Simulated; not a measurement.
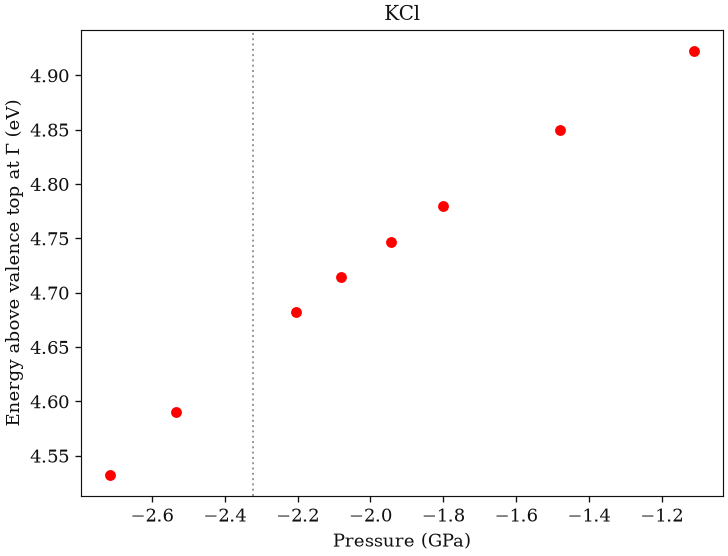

Lowest conduction level at Γ, counted from the valence-band top at Γ. One run is left out (dotted line).

System: rocksalt KCl, space group Fm-3m, 2 atoms in the primitive cell. The cell is scaled uniformly. LDA, all-electron LAPW, no spin polarisation, no spin-orbit coupling, 7×7×7 k mesh, Fermi-Dirac smearing of 0.03 eV.

| pressure | Γ (eV) | volume (Å³/atom) |
| --- | --- | --- |
| −2.7 GPa | 4.53 | 33.32 |
| −2.5 GPa | 4.59 | 32.70 |
| −2.2 GPa | 4.68 | 31.75 |
| −2.1 GPa | 4.71 | 31.44 |
| −1.9 GPa | 4.75 | 31.12 |
| −1.8 GPa | 4.78 | 30.81 |
| −1.5 GPa | 4.85 | 30.18 |
| −1.1 GPa | 4.92 | 29.55 |

Question: What does the missing run, at −2.3 GPa, give?

Answer: A fit through the other points gives 4.65 eV at Γ (a parabola). The run itself gives 4.65 eV, within 0.01 eV of the estimate.

LDA, GGA and most meta-GGA functionals understate gaps. A mesh with an odd division misses points of the zone boundary, where a smaller gap can lie.

Time and hardware: 9 timed runs behind this (inputs of 2 atoms) needed 4.2 to 7 s of wall time each (median 4.5 s), on one thread of Arm Neoverse V1. The hosts were shared with other jobs. The program was a development build.
